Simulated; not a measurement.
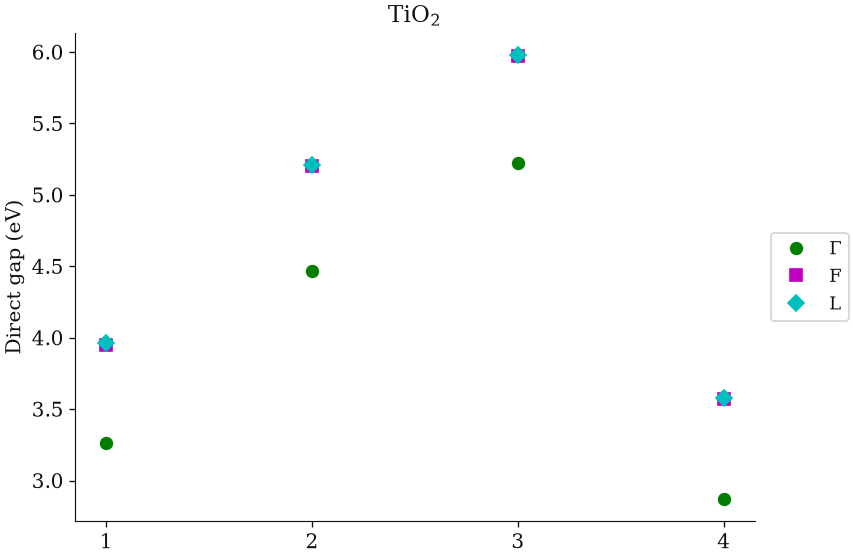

Direct gap at each named k point, by several methods on one cell of TiO$_{2}$, space group R-3m (No. 166), 3 atoms in the primitive cell; a = 2.995 Å, c = 20.945 Å (hexagonal axes). All runs are without spin-orbit coupling and carry no moments. In reduced coordinates of the cell that was run, F is (0.5, 0.5, 0) and L is (0.5, 0, 0). The smallest gap is indirect or lies off these points.

**Which column is which method? They are PBE, r2SCAN, PBE0 and HSE06.**

1 is r2SCAN; 2 is HSE06; 3 is PBE0; 4 is PBE.

```
method      program  Γ (eV)  F (eV)  L (eV)
   PBE  LAPW    2.87    3.57    3.58
r2SCAN  LAPW    3.26    3.95    3.96
 HSE06      unnamed    4.47    5.20    5.21
  PBE0      unnamed    5.22    5.97    5.98
```

Settings. PBE: all-electron LAPW, 10×10×10 k mesh, Fermi-Dirac smearing of 0.05 eV. r2SCAN: all-electron LAPW, 10×10×10 k mesh, Fermi-Dirac smearing of 0.05 eV. HSE06: built-in PAW, 8×8×8 k mesh, 420 eV cutoff, Fermi-Dirac smearing of 0.05 eV. PBE0: built-in PAW, 8×8×8 k mesh, 420 eV cutoff, Fermi-Dirac smearing of 0.05 eV.

These are four of the 6 methods that were run on this cell. Runs that lie over 0.07 eV from the median of the programs for their method weren't drawn. The runs come from different bases and meshes, which adds differences of its own. The usual form of TiO2 is rutile or anatase. LDA, GGA and most meta-GGA functionals understate gaps. HSE06 and PBE0: the PAW data sets were made with another functional. Over all k points computed the smallest gap is 2.69 eV in PBE, 3.06 eV in r2SCAN, 4.28 eV in HSE06 and 5.03 eV in PBE0, from the valence top at a point off the named ones to the conduction bottom at Γ.

Wall-clock times with 3 atoms in the input: PBE single point, 67 s on 2 threads; r2SCAN band structure, 85 s on 2 threads; PBE0 band structure, 2.5 min on one NVIDIA H100 GPU, with 2 threads; HSE06 band structure, 2.5 min on one NVIDIA H100 GPU, with 2 threads. They ran on 2 threads of various AMD EPYC and Intel Xeon processors, plus one NVIDIA H100 GPU for 2 of the runs. This isn't a like-for-like benchmark. The hosts were shared, so the times are rough. The program was a development build.
